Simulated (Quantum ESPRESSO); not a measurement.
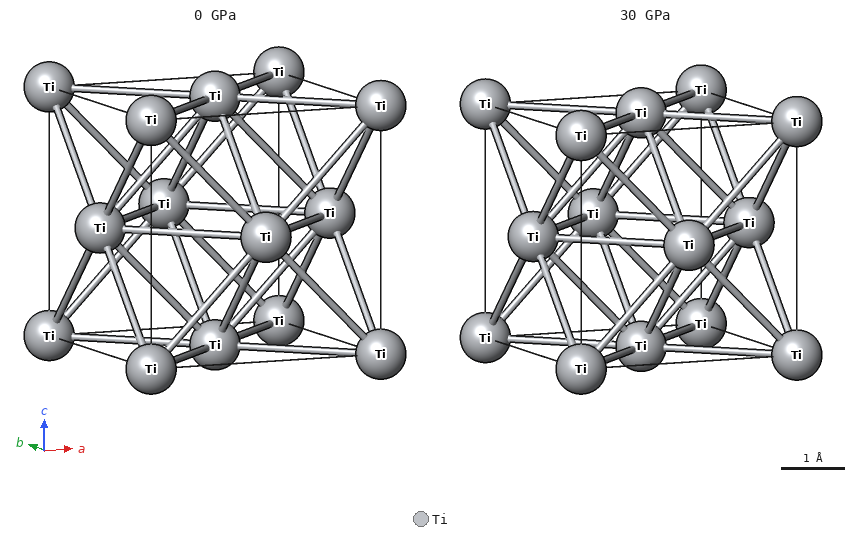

Solid Ti (set up in Fm-3m), relaxed (cell and atoms) at several target pressures. The picture shows the first and the last member. Style: ball-and-stick. Shown: the conventional cell (4 times the calculation's cell), slightly off an axis. Lengths and directions refer to the drawn axes.

Computed with Quantum ESPRESSO 7.5: PBEsol, GBRV 1.5 PBEsol. Set-up: plane-wave cutoff 707.5 eV; k-point mesh 11 × 11 × 11; occupations fermi-dirac; smearing width 0.05 eV; no spin polarisation.

```
pressure (GPa)  volume (Å³/atom)  a (Å)
             0            16.647  4.053
             2                 ?      ?
             5            15.985  3.999
            10            15.426  3.952
            20            14.518  3.872
            30            13.794  3.807
```

Question: Fill in the missing row.

Answer: Murnaghan's form V = V₀(1 + B′P/B₀)^(−1/B′), with V₀ = 16.647 Å³ from the row at zero pressure, fits the other rows with B₀ = 116 GPa and B′ = 3.26 (largest miss 0.006 Å³). At 2 GPa it gives 16.647 × (1 + 3.26 × 2/116)^(−1/3.26) = 16.370 Å³ per atom. The calculation gives 16.368 Å³/atom (a = 4.030 Å). The estimate is 0.002 Å³/atom too high. From the first member to the last: Ti–Ti 2.866 → 2.692 Å.

The whole series:

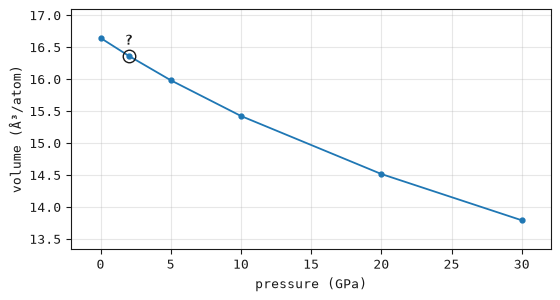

Whether another phase lies lower wasn't checked.

Time and hardware: 6 timed runs behind this (PBEsol cell relaxation) took 14 to 19 s of wall time each (median 17 s), on 2 MPI ranks of Arm Neoverse V1. Launch command: `OMP_NUM_THREADS=1 mpirun -n 2 pw.x -nk 2 -in pw.in > pw.out`. The hosts were shared, so the times are rough.
